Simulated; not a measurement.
Consider LiBH$_{4}$.

```cif
data_structure
_symmetry_space_group_name_H-M 'P 1'
_symmetry_Int_Tables_number 1
_cell_length_a 4.1230
_cell_length_b 4.1230
_cell_length_c 7.0223
_cell_angle_alpha 90.000
_cell_angle_beta 90.000
_cell_angle_gamma 120.000
_cell_volume 103.38
loop_
_atom_site_label
_atom_site_type_symbol
_atom_site_fract_x
_atom_site_fract_y
_atom_site_fract_z
_atom_site_occupancy
Li1 Li 0.33333 0.66667 0.11434 1
Li2 Li 0.66667 0.33333 0.61434 1
B1 B 0.33333 0.66667 0.54953 1
B2 B 0.66667 0.33333 0.04953 1
H1 H 0.33333 0.66667 0.37691 1
H2 H 0.66667 0.33333 0.87691 1
H3 H 0.17272 0.34543 0.60841 1
H4 H 0.82728 0.17272 0.10841 1
H5 H 0.65457 0.82728 0.60841 1
H6 H 0.82728 0.65457 0.10841 1
H7 H 0.17272 0.82728 0.60841 1
H8 H 0.34543 0.17272 0.10841 1
```

Space group P6₃mc.

Computed with DFT r2SCAN, scalar-relativistic, plane waves, PAW.

> Predict the valence pseudo-density and electron localisation function between the atoms.

B–H (1.21 Å): ρ is about 1.1 e/Å³ halfway; the ELF climbs to about 1 towards the hydrogen, as it does in any bond to H (an ordinary covalent bond to hydrogen).
Li–H (1.84 Å): ρ is about 0.11 e/Å³ halfway; the ELF climbs to about 1 towards the hydrogen.
Li–H (2.06 Å): the density is about 0.11 e/Å³ at the midpoint; the ELF climbs to about 1 towards the hydrogen.

> Metal or insulator at this level of theory?

It is gapped, with a Kohn–Sham gap of 7.3 eV at the computed k-points (the band edges may lie off the mesh, which would make the gap smaller).

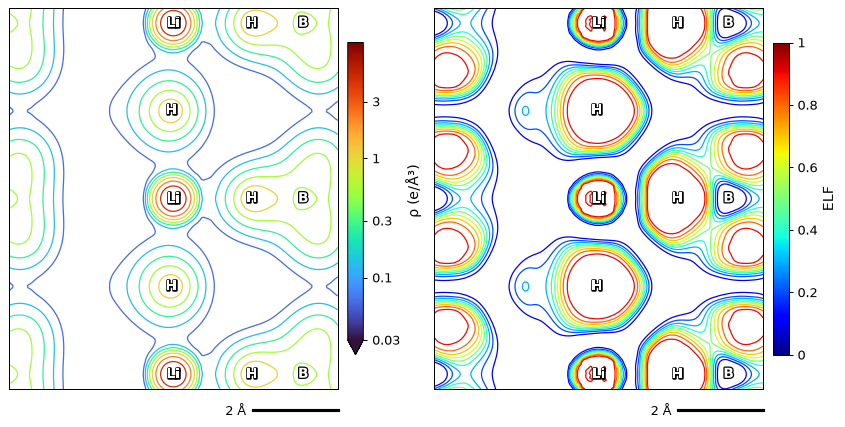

Computed valence pseudo-density and electron localisation function on the (11̄0) plane of the conventional cell, in this order. 

In a PAW calculation such maps are meaningful between the atoms, not at the nuclei.

The r2SCAN single point behind this (12 atoms in its input) needed 18 s of wall time on 4 threads of Arm Neoverse V2, with a peak memory of 0.7 GiB. Launch command: `dft run input.yaml --threads 4 --pin off --max-ram 10240MiB --backend cpu --events-out ev --progress --plain --runs-dir out`. The host was shared, and the program was a development build.
